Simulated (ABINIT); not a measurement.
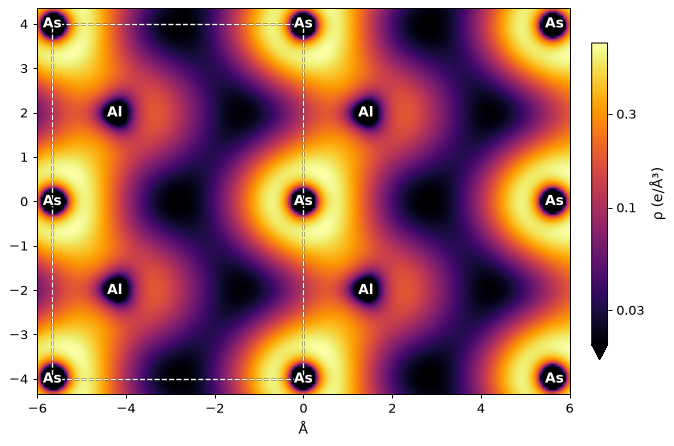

Figure. AlAs. Valence electron density on the (011) plane of the conventional cell.

Space group F-43m.

All numbers below come from Kohn-Sham DFT of a periodic cell, SOGGA, JTH PAW PBE v2.0 sp (ABINIT).

### What does the map show?

The section cuts through As and Al sites. Al–As (2.45 Å): ρ at the midpoint is about 0.46 e/Å³. Between the atoms the lowest density in this plane is 0.02 e/Å³.

### Does the calculation make it a metal, or give it a gap?

It is gapped, with a Kohn–Sham gap of 1.2 eV on the k-point mesh, an upper bound to the gap of this method.

The SOGGA band structure behind this (2 atoms in its input) took 19 s of wall time on one thread of AMD EPYC 9R45 (Zen 5). Command: `abinit run.abi > log 2>&1`. The host was shared, so the time is rough.
